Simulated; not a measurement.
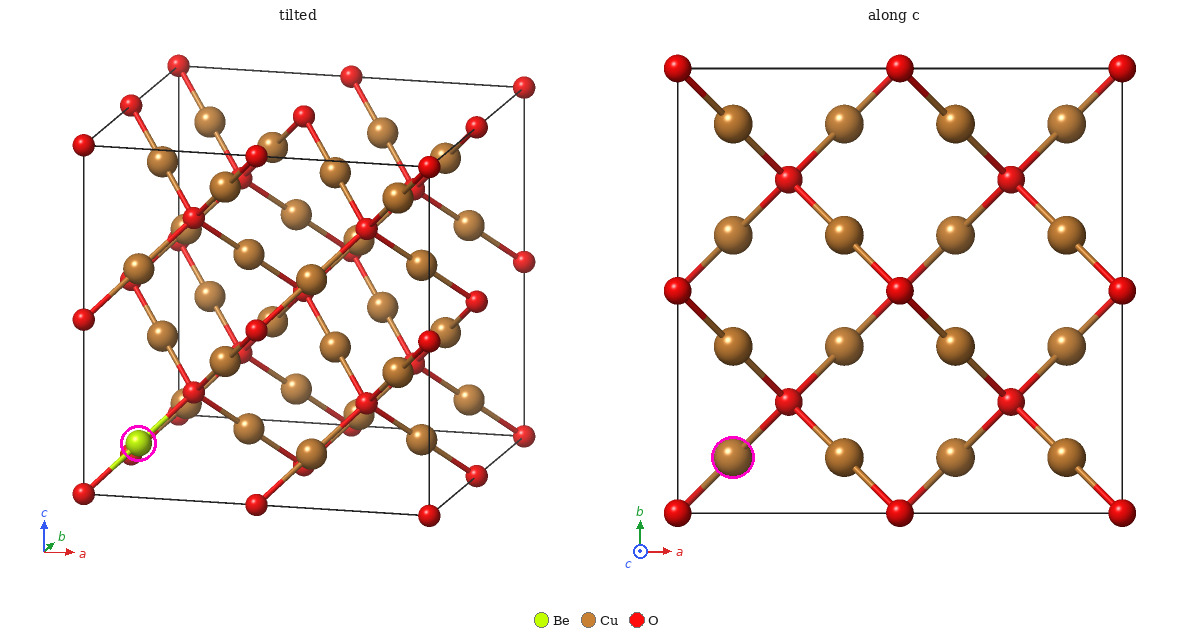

Ball-and-stick representation of a periodic structure, projected slightly off an axis and along the c axis. The frame is the simulation cell; atoms at its boundary are shown with their periodic copies.

Cell parameters: a = 8.520 Å, b = 8.520 Å, c = 8.520 Å, α = 90.00°, β = 90.00°, γ = 90.00°.

The composition is BeCu31O16.

State the lattice type.

Rhombohedral (trigonal R) lattice; the crystal system is trigonal.

Identify the circled atom and its coordination.

It is the only beryllium atom in the cell, bonded to two O in a linear arrangement at about 1.8 Å.

To which atoms is each Cu bonded?

Each Cu has two O in a linear arrangement at about 1.8 Å.

Does the bonding give isolated units, chains, sheets or a framework?

The bonds build a three-dimensional framework.

The cell started as a structure as deposited in the Crystallography Open Database, repeated into a supercell with a point defect put in. Earlier steps of the study may have refined or changed the cell and positions. It was the input of a calculation with the program.

At this level of theory the cell isn't at rest (force components up to 1.8 eV/Å), so its distances can differ from those at equilibrium, the more so the softer the solid.

Time and hardware: the run behind this (48 atoms in its input) took 29 s (wall time) on 4 threads of Intel Xeon at 2.6 GHz (Ice Lake), with a peak memory of 4.1 GiB. Launch command: `dft run input.yaml --threads 4 --pin off --max-ram 8192MiB --backend cpu --events-out ev --progress --plain --runs-dir out`. The host was shared, so the time is rough. The program was a development build.
